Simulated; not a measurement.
# Field-gradient calculation of BaTiO₃

- system: BaTiO₃ (Cm, 5 atoms in the cell)
- method: DFT, PBE, all-electron PAW with datasets made for the crystal, scalar-relativistic, no spin polarisation

The structure derives from an entry of the Crystallography Open Database. It belongs to a series of runs on one base structure; here: equal xy, yz and zx shear strains of +2 %, crystal datasets. Figures and captions count atoms from 1; the log counts them from 0 in places.

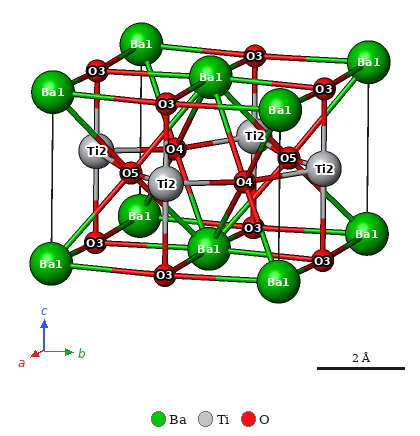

Figure 1. The structure as given in the input (ball-and-stick view of the cell 2 times as large as that of the calculation, set on its symmetry axes, seen slightly off an axis; atoms are numbered from 1 in the order of the input).

## Input file
```yaml
crystal:
  lattice:
    - [3.9998, 0.039998, 0.039998]
    - [0.039998, 3.9998, 0.039998]
    - [0.04018, 0.04018, 4.018]
  atoms:
    - { symbol: Ba, position: [0.0, 0.0, 0.0] }
    - { symbol: Ti, position: [0.5, 0.5, 0.482] }
    - { symbol: O, position: [0.5, 0.5, 0.016] }
    - { symbol: O, position: [0.5, 0.0, 0.515] }
    - { symbol: O, position: [0.0, 0.5, 0.515] }
kpoints:
  mp_grid: { grid: [7, 7, 7] }
scf:
  occupations: { method: fermi_dirac, width: 0.08 }
hamiltonian:
  xc: pbe
  pseudopotentials: { kind: all_electron, datasets: crystal }
output:
  forces: true
  stress: true
  eigenvalues: true
  efg: { contact_densities: true }
```

Run on 2 threads of Intel Xeon (Sapphire Rapids), 64 GiB of memory available, shared host.

Command:
```bash
dft run input.yaml --threads 2 --pin off --max-ram 6144MiB --backend cpu --events-out ev --progress --plain --runs-dir out
```

## Log
```
hamiltonian.pseudopotentials.datasets: crystal makes datasets for this crystal and solves the spheres of its atoms anew in each pass: cutoff 580.0 eV, the density's 2320.0 eV; recipe 020256c7dfb1.33, for an error of 0.50 meV an atom under PBE, 2.5 meV for the cell; an energy difference from a run of another recipe may be off by several times the error for the cell, under r2SCAN by more, where some 0.1 meV an atom stays at smaller errors; O in spheres of 0.868 Å, 6 of its electrons in bands; Ti in spheres of 1.000 Å, 12 of its electrons in bands; Ba in spheres of 1.376 Å, 10 of its electrons in bands
Ba: output.efg is read without spin–orbit coupling, which moves field gradients at and beside such atoms by some per cent and up to a factor of two; PAW files take it under magnetization.noncollinear and magnetization.spin_orbit
Engine: dft, x86_64-unknown-linux-gnu
Pseudopotentials: kind: all_electron
Pseudopotential: Ba, paw, valence charge 10, recommended cutoff 580 eV (normal), crystal/all_electron/pbe/scalar/gaussian/Ba, Koelling and Harmon's equation, gaussian nucleus
Pseudopotential: Ti, paw, valence charge 12, recommended cutoff 580 eV (normal), crystal/all_electron/pbe/scalar/gaussian/Ti, Koelling and Harmon's equation, gaussian nucleus
Pseudopotential: O, paw, valence charge 6, recommended cutoff 580 eV (normal), crystal/all_electron/pbe/scalar/gaussian/O, Koelling and Harmon's equation, gaussian nucleus
Functional definition: PBE
  parameter kappa = 0.804
  parameter beta = 0.06672455060314922
  exchange = pbe_x(kappa = kappa, mu = beta*pi^2/3)
  correlation = pbe_c(beta = beta)
Crystal: 5 atoms, lattice volume = 64.262 Å³
Basis set: ecut = 580 eV, 2023 PW (Γ), exchange–correlation on 64×64×64 points (8 copies of the dense FFT grid, shifted against one another)
Bands: 25, of which v1, the nominal top of the filled ones, is band 20 counted from 1 (19 counted from 0)
Symmetry: 2 space group operations
Space group: Cm (ITA 8), of the structure as read, at distance tolerance 4.0e-5 Å
k-points: 100 of 343 (time reversal used)
Non-local potential: Ba, projectors of the file, l = 0: 2, l = 1: 2, l = 2: 2, l = 3: 2
Non-local potential: Ti, projectors of the file, l = 0: 2, l = 1: 2, l = 2: 2
Non-local potential: O, projectors of the file, l = 0: 1, l = 1: 2
PAW form: soft (Blöchl's): semilocal exchange-correlation on the pseudo side does not see the compensation charge
PAW one-centre angular grid: Ba, 194 points (default); XC on its mesh's 1851 points in the sphere
PAW one-centre angular grid: Ti, 590 points (default); XC on its mesh's 1845 points in the sphere
PAW one-centre angular grid: O, 110 points (default); XC on its mesh's 1897 points in the sphere
Initial density: superposition of atomic densities (neutral atoms: chi_scale 0, normalization atom)
Initial wavefunctions: pseudopotential atomic-orbital guess
Functional: x = pbe(κ = 0.804, μ = 0.2195149727645171), c = pbe(β = 0.06672455060314922)
iter 1 solved again at ethr=6.84e-2 eV; its pass at ethr=1.00e-1 eV (dr2=2.73e1 eV) is discarded
SCF iter   1: F=—  HF=-250765.014981 eV  |F-HF|=—  |Δ(HF+E_count)|=         —  Δρ=2.04e-1  dr2=2.73e1  ethr=6.84e-2  ⟨swp⟩=2.3  Hψ=12453  notcnv=0
preconditioner: auto → Resta (q_TF=auto, 2.521 Å⁻¹)  ε∞=3.5  [insulator: Δε(μ)=6.071 eV  Ē_g=18.051 eV  σ=0.080 eV  W_gap=1.00  n_scr=18 (ndim 8)  ℏωp=28.6 eV  f_vac=0.000  D(μ)=0.00/eV (n_scr^D=0)  ε∞_Penn≈3.5]
SCF iter   2: F=—  HF=-250759.449856 eV  |F-HF|=—  |Δ(HF+E_count)|=    5.57e0  Δρ=1.08e-1  dr2=4.99e0  ethr=6.83e-2  ⟨swp⟩=4.3  Hψ=6782  notcnv=0  defer=11
SCF iter   3: F=—  HF=-250758.871958 eV  |F-HF|=—  |Δ(HF+E_count)|=   5.78e-1  Δρ=3.09e-2  dr2=6.33e-1  ethr=1.25e-2  ⟨swp⟩=3.2  Hψ=5824  notcnv=0  defer=14
SCF iter   4: F=—  HF=-250758.888828 eV  |F-HF|=—  |Δ(HF+E_count)|=   1.69e-2  Δρ=3.20e-2  dr2=7.02e-1  ethr=1.58e-3  ⟨swp⟩=4.6  Hψ=6754  notcnv=0  defer=7
SCF iter   5: F=—  HF=-250758.817894 eV  |F-HF|=—  |Δ(HF+E_count)|=   7.09e-2  Δρ=1.58e-2  dr2=1.92e-1  ethr=1.58e-3  ⟨swp⟩=2.1  Hψ=5015  notcnv=0  defer=9
iter 6 solved again at ethr=1.71e-5 eV; its pass at ethr=4.81e-4 eV (dr2=6.82e-3 eV) is discarded
SCF iter   6: F=—  HF=-250758.791430 eV  |F-HF|=—  |Δ(HF+E_count)|=   2.65e-2  Δρ=3.38e-3  dr2=6.58e-3  ethr=1.71e-5  ⟨swp⟩=4.0  Hψ=11574  notcnv=0  defer=2
SCF iter   7: F=—  HF=-250758.791504 eV  |F-HF|=—  |Δ(HF+E_count)|=   7.34e-5  Δρ=2.98e-3  dr2=5.14e-3  ethr=1.65e-5  ⟨swp⟩=3.7  Hψ=5845  notcnv=0  defer=1
SCF iter   8: F=—  HF=-250758.790691 eV  |F-HF|=—  |Δ(HF+E_count)|=   8.12e-4  Δρ=1.13e-3  dr2=7.85e-4  ethr=1.28e-5  ⟨swp⟩=2.7  Hψ=4642  notcnv=0  defer=2
SCF iter   9: F=—  HF=-250758.790611 eV  |F-HF|=—  |Δ(HF+E_count)|=   8.04e-5  Δρ=2.03e-4  dr2=3.15e-5  ethr=1.96e-6  ⟨swp⟩=3.2  Hψ=5869  notcnv=0  defer=1
SCF iter  10: F=—  HF=-250758.790530 eV  |F-HF|=—  |Δ(HF+E_count)|=   8.13e-5  Δρ=8.57e-5  dr2=6.42e-6  ethr=7.89e-8  ⟨swp⟩=4.0  Hψ=6190  notcnv=0  defer=1
SCF iter  11: F=—  HF=-250758.790529 eV  |F-HF|=—  |Δ(HF+E_count)|=   1.72e-7  Δρ=5.56e-5  dr2=2.70e-6  ethr=1.60e-8  ⟨swp⟩=2.0  Hψ=4505  notcnv=0  defer=1
SCF iter  12: F=-250758.790529 eV  HF=-250758.790529 eV  |F-HF|=4.13e-8  |Δ(HF+E_count)|=   3.68e-7  Δρ=8.26e-6  dr2=5.17e-8  ethr=6.74e-9  ⟨swp⟩=2.1  Hψ=4527  notcnv=0
2 of the run's printed levels, from -44.23 eV on, may lie off, as they stand: their residual norms reach 0.0014 eV (residual_norms_ev in the JSON report holds each one's)
SCF 1 converged in 12 iterations: F = -250758.790527 eV  dr2 = 5.17e-8
  Residual-converged pass: ⟨swp⟩=5.0  Hψ=9560  notcnv=0  max |occ|·‖R‖ = 6.1e-6 eV (tolerance 6.7e-6 eV)  dr2=5.15e-8  dr2_onsite=1.31e-8  max |Δocc| = 9.1e-9
  greatest PAW one-centre occupation: 0.980 electrons in one spin orbital (limit 2), on the Ti atom at site 1 (counted from 0), in its partial waves of l = 0
```

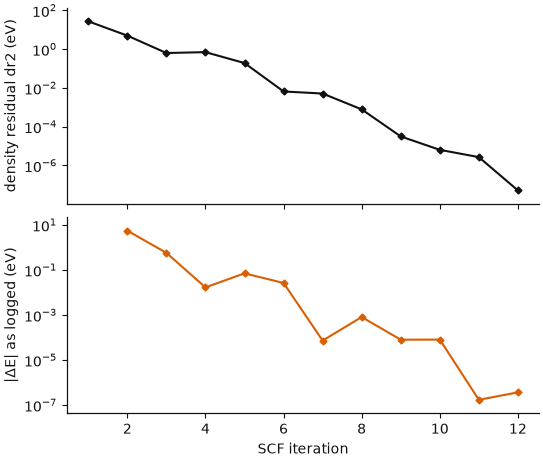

Figure 2. Convergence of the self-consistent field: density residual dr2 and size of the energy change against the SCF iteration. The residual falls almost steadily, with no more than small rises.

```
SCF converged after 12 iterations
Free energy (F): -250758.790527 eV
Harris-Foulkes:  -250758.790527 eV  (|F-HF|=4.13e-8)
Internal energy: -250758.790526 eV  (E = F + TS)
E sigma→0 (E₀):  -250758.790527 eV
Entropy (-TS):   -0.000001 eV (-0.000 meV/atom)
Past the cutoff: the bands carry plane waves up to 1.75 times it, of which those up to 1.5 times it add -0.000102 eV an atom, each by itself; the spheres take 0.000140 eV an atom off the energy for waves past 1.75 times it
By the cutoff:   a pressure is off by up to 0.006 GPa (1.2 times the spheres' own share and the shells' term, over an atom's volume, and 0.004 GPa: a bound that held against runs at twice the plane waves)
Past the cutoffs: a stress includes 0.0011 GPa for waves and charges beyond them, in addition to the slope of what the spheres take
In the spheres:  the bands' charges fall short by 1.8e-6 e at most (sound up to 1e-3)
Fermi energy:    13.232558 eV
--- Per-component energies (eV) ---
  E_band       = -63.172450
  E_kinetic    = 1025.401668
  E_local      = -1886.008472  (includes V_loc(G=0)·N_el)
  E_nonlocal   = -59.845892
  E_hartree    = 876.339394
  E_xc         = -472.852792
  E_vxc        = -605.809323  (∫ρ·V_xc dr)
  E_paw        = -250965.109396  (= ΣΔE_a)
  E_vpaw       = -3829.010547  (= ΣTr[D̂ρ^β])
  E_ewald      = -2816.132124
  E_smearing   = -0.000001  (= −TS)
  E_closure    = 3539.417088  (closes the sum)
  Σ components = -250758.790527   (vs F -250758.790527, Δ=0.00e0)
  The terms above E_closure are by the made datasets' own strengths, without shells solved beside the bands.
--- Forces (eV/Å), atoms counted from 1 ---
  atom   1  Ba    -0.00109849    -0.00109849    -0.09395038
  atom   2  Ti    -0.04658164    -0.04658164     0.02976509
  atom   3  O      0.02600101     0.02600101     0.35593144
  atom   4  O      0.01886706     0.00281070    -0.14589873
  atom   5  O      0.00281070     0.01886706    -0.14589873
  max |Σ_I F_I| component: 5.13e-5 eV/Å
--- Stress (GPa, compression-positive) ---
        2.288777      -2.422330      -2.331467
       -2.422330       2.288777      -2.331467
       -2.331467      -2.331467       3.750477
  P = ⅓ Tr σ = 2.7760 GPa (27.760 kbar)
--- PAW observables at the nuclei: V_zz in 10²¹ V/m², potentials from the cell's mean, atoms counted from 1 ---
  atom   1  Ba V_zz =    +2.553406   η = 0.1927   by run symmetry: allowed
            electrostatic potential = -9627.791508 V   contact ρ = 2065097.354587 e/Å³
  atom   2  Ti V_zz =    -0.799377   η = 0.1645   by run symmetry: allowed
            electrostatic potential = -2529.940675 V   contact ρ = 56838.587819 e/Å³
  atom   3  O  V_zz =    +1.702438   η = 0.0480   by run symmetry: allowed
            electrostatic potential = -627.995776 V   contact ρ = 2158.183555 e/Å³
  atom   4  O  V_zz =    +2.759541   η = 0.0427   by run symmetry: allowed
            electrostatic potential = -628.110669 V   contact ρ = 2157.908532 e/Å³
  atom   5  O  V_zz =    +2.759541   η = 0.0427   by run symmetry: allowed
            electrostatic potential = -628.110669 V   contact ρ = 2157.908537 e/Å³
--- Band table (eV; the first three rows and the last of 100) ---
  k-point 0: bands = ["-44.2320", "-20.5013", "-20.4639", "-20.4462", "-12.4353", "-4.6177", "-3.9847", "-3.8966", "2.3402", "2.3456", "2.4291", "9.8497", "10.0132", "10.0226", "10.9481", "10.9697", "11.1260", "11.8550", "12.0018", "12.0499", "14.0910", "14.3560"]
  k-point 1: bands = ["-44.2319", "-20.5106", "-20.4635", "-20.4462", "-12.4136", "-4.6157", "-3.9841", "-3.8908", "2.3692", "2.4115", "2.4759", "9.5935", "9.8706", "9.9561", "10.7460", "10.7881", "10.9548", "11.5298", "11.8368", "11.9779", "14.1196", "14.6769"]
  k-point 2: bands = ["-44.2315", "-20.5316", "-20.4627", "-20.4459", "-12.3642", "-4.6854", "-3.8957", "-3.8777", "2.4361", "2.5012", "2.6392", "8.8623", "9.6901", "9.7574", "10.4246", "10.5054", "10.6244", "10.8645", "11.6541", "11.8239", "14.1781", "15.3234"]
  k-point 99: bands = ["-44.2292", "-20.5435", "-20.5074", "-20.4922", "-12.1818", "-3.8754", "-3.7206", "-3.7071", "1.7222", "1.7396", "1.8404", "7.9218", "8.5424", "8.5920", "9.7036", "9.7923", "9.9394", "12.0027", "12.0741", "12.1792", "16.3480", "16.3669"]
```

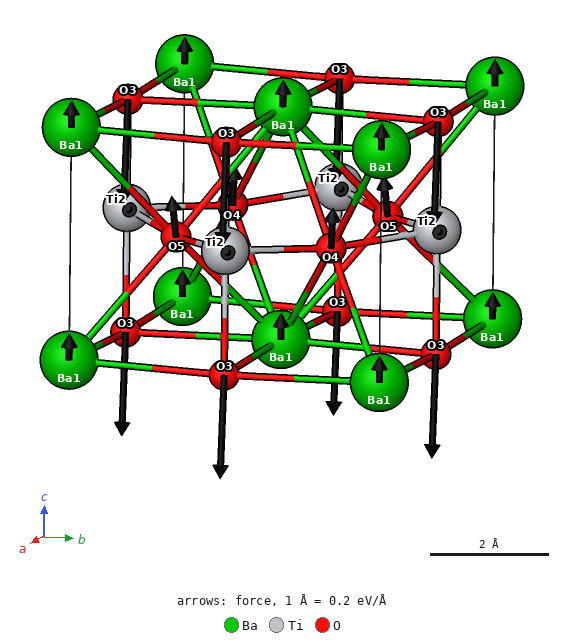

Figure 3. Forces on the atoms as black arrows (ball-and-stick view of the cell 2 times as large as that of the calculation, set on its symmetry axes, seen slightly off an axis; atoms are numbered from 1 in the order of the input). The largest act on O3 (0.36 eV/Å); O4, O5 (0.15 eV/Å). The geometry is not a stationary point of this energy.

## Summary

```csv
quantity,value
outcome,converged
space group (tolerance 0.01 Å),Cm (8)
electrons in bands,40
free energy,−250758.7905 eV
Fermi energy,13.233 eV
pressure,2.78 GPa
field gradient V_zz (10²¹ V/m²),"Ba 2.55, Ti −0.80, O 1.70, O 2.76, O 2.76"
largest force (length of the vector),0.358 eV/Å
wall time,56 s (CPU time 1.8 min)
peak memory,1.9 GiB
```

## Remarks

Warnings of the run: the field gradients leave out spin–orbit coupling; some printed levels are not accurate.
